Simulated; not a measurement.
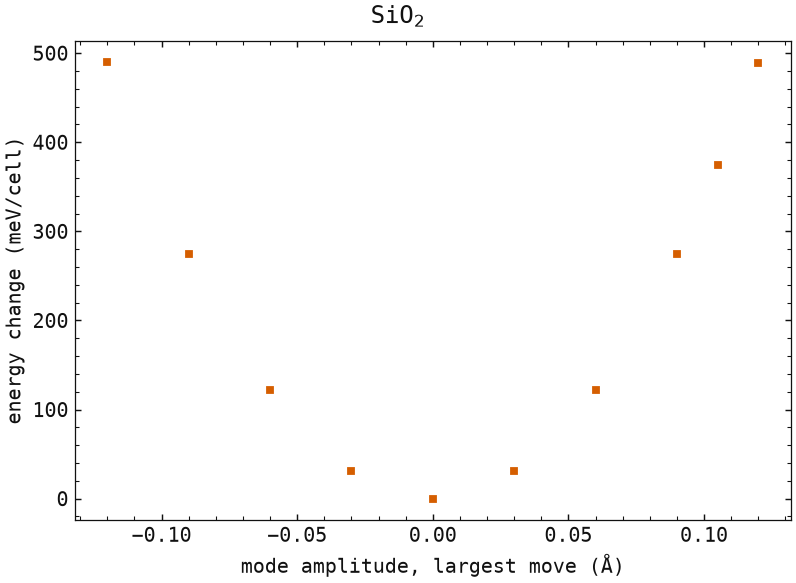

The picture above shows the energy change against mode amplitude for SiO₂, space group P3_121 (No. 152).

The given structure:
```yaml
crystal:
  lattice:
    - [4.92497, 0.00000, 0.00000]
    - [-2.46248, 4.26515, 0.00000]
    - [0.00000, 0.00000, 5.41747]
  atoms:
    - { symbol: Si, position: [0.46935, 0.00000, 0.33333] }
    - { symbol: Si, position: [0.00000, 0.46935, 0.66667] }
    - { symbol: Si, position: [0.53065, 0.53065, 0.00000] }
    - { symbol: O, position: [0.41339, 0.26840, 0.21493] }
    - { symbol: O, position: [0.73160, 0.14499, 0.54827] }
    - { symbol: O, position: [0.85501, 0.58661, 0.88160] }
    - { symbol: O, position: [0.26840, 0.41339, 0.78507] }
    - { symbol: O, position: [0.14499, 0.73160, 0.45173] }
    - { symbol: O, position: [0.58661, 0.85501, 0.11840] }
```

Displacement pattern for amplitude 1 (x, y, z for each atom, in the order of the cell):
| atom | x | y | z |
| --- | --- | --- | --- |
| Si1 | −0.32 | 0.21 | 0.12 |
| Si2 | −0.39 | 0.11 | 0.15 |
| Si3 | −0.44 | 0.22 | −0.27 |
| O4 | 0.50 | 0.43 | −0.15 |
| O5 | 0.71 | 0.14 | −0.69 |
| O6 | 0.35 | 0.10 | 0.84 |
| O7 | −0.05 | −0.60 | −0.28 |
| O8 | 0.30 | −0.69 | −0.60 |
| O9 | 0.20 | −0.34 | 0.87 |

Computed with an electronic-structure code: a normal mode of the cell frozen into a crystal at growing amplitude, by plane-wave density functional theory with PAW datasets, free energies less that of the undisturbed cell, pressure positive in compression; scalar-relativistic. Level: r2SCAN, no spin polarisation.

| setting | value |
| --- | --- |
| wave cutoff | 500 eV |
| k mesh | 6×6×4 |
| occupations | Gaussian |
| smearing width | 0.05 eV |
| k shift | (0, 0, 0) (mesh steps) |
| start | relaxed |

From this curve and the settings, what does the calculation give for the force along the mode, pressure and gap on the k mesh at the same points?

The force along the mode falls from 8.2 eV/Å at mode amplitude −0.120 Å to −8.2 eV/Å at 0.120 Å, and changes sign near 0.000 Å. The pressure goes from −0.693 GPa at mode amplitude −0.120 Å to −0.698 GPa at 0.120 Å, not monotonically, with a high of −0.026 GPa at 0.000 Å. The gap on the k mesh stays open and runs from 6.210 eV at mode amplitude −0.120 Å to 6.225 eV at 0.120 Å, with its largest value, 6.592 eV, at 0.000 Å.

```csv
"mode amplitude, largest move (Å)",force along the mode (eV/Å),pressure (GPa),gap on the k mesh (eV)
-0.120,8.2,-0.693,6.210
-0.090,6.1,-0.406,6.380
-0.060,4.1,-0.197,6.503
-0.030,2.0,-0.069,6.570
0.000,0.0,-0.026,6.592
0.030,-2.0,-0.069,6.570
0.060,-4.1,-0.198,6.504
0.090,-6.1,-0.408,6.389
0.105,-7.1,-0.544,6.312
0.120,-8.2,-0.698,6.225
```

Timing: 10 of the runs behind this (r2SCAN single point; inputs of 9 atoms) needed 9.4 to 37 s of wall time each (median 28 s), on 2 threads of Intel Xeon at 2.7 GHz or virtual AMD Turin (Zen 5). Launch command: `dft run input.yaml --threads 2 --pin off --max-ram 5120MiB --backend cpu --events-out ev --progress --plain --runs-dir out`. The hosts were shared with other jobs. The program was a development build.
